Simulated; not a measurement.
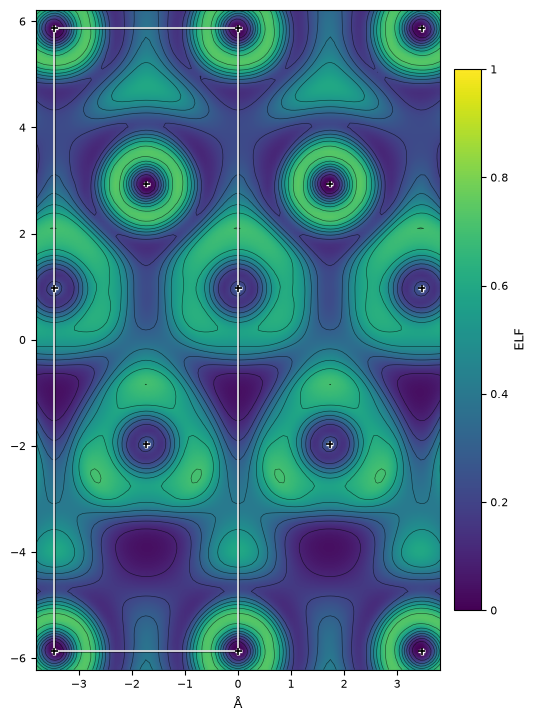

The ELF on a plane through atoms (crosses mark nuclei in the plane).

All numbers below come from DFT PBE, scalar-relativistic, plane waves, PAW.

Candidates:
A. TaAs, a = 3.46 Å, b = 3.46 Å, c = 11.73 Å, α = 90.00°, β = 90.00°, γ = 90.00°. Space group I4₁md; a cell that goes back to a database of computed crystals (as listed there, or changed since), not necessarily the ambient phase.
B. Cu (slab), a = 5.13 Å, b = 2.57 Å, c = 23.29 Å, α = 90.00°, β = 90.00°, γ = 120.00°. Computed without spin polarisation.
C. Al, a = 4.04 Å, b = 4.04 Å, c = 4.04 Å, α = 90.00°, β = 90.00°, γ = 90.00°. Space group Fm-3m; computed without spin polarisation.

> Which candidate gave the map?

Candidate A: TaAs on the (010) plane of the conventional cell, which holds Ta and As. Ta–As (2.62 Å): the ELF is about 0.40 at the midpoint.

Time and hardware: 3 timed runs behind this took 4.7 s to 4.1 min of wall time each, on 1 to 2 threads of various AMD EPYC, Arm Neoverse and Intel Xeon processors. The hosts were shared with other jobs. The program was a development build.
